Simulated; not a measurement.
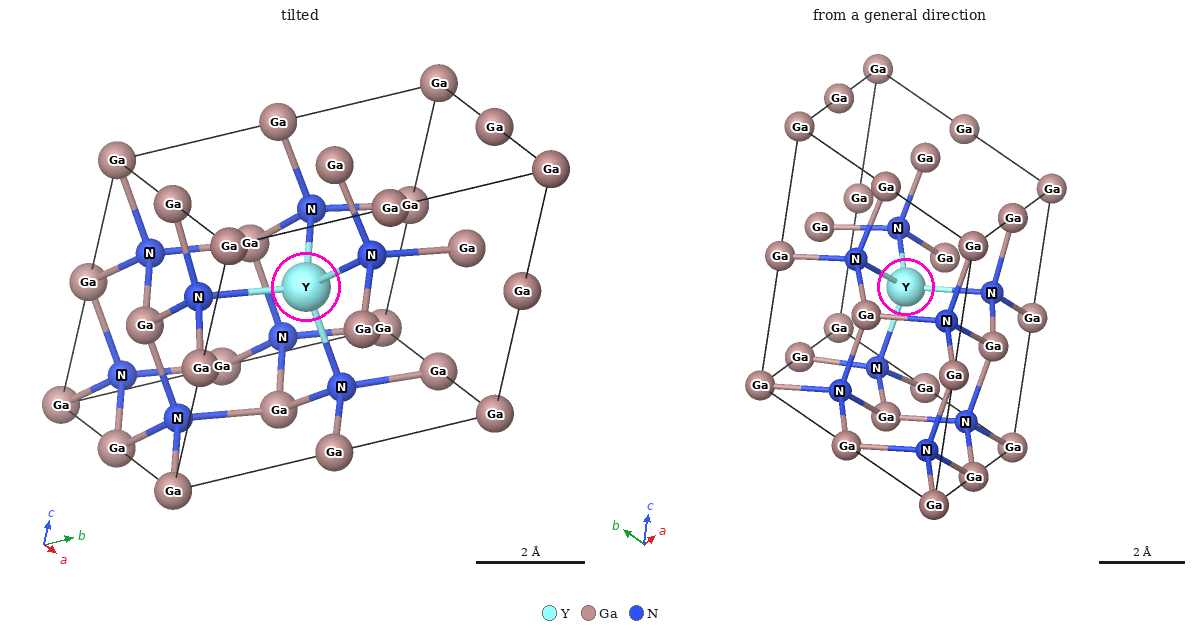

The crystal in a ball-and-stick representation, seen slightly off an axis and from a general direction. The parallelepiped is the supercell. The host is GaN, in a cell of 16 sites, and the cell is neutral. A ring marks the defect's site.

Question: Describe the defect.

Answer: Yttrium on a gallium site (a substitutional impurity). It is bonded to four N in a tetrahedral arrangement at about 2.1 Å.

The atoms were relaxed in the host's cell with DFT PBE, scalar-relativistic, plane waves, PAW.

Time and hardware: the PBE relaxation behind this (16 atoms in its input) took 20 s (wall time) on 4 threads of Arm Neoverse V1, with a peak memory of 0.69 GiB. The machine was shared, so the time is rough. The program was a development build.
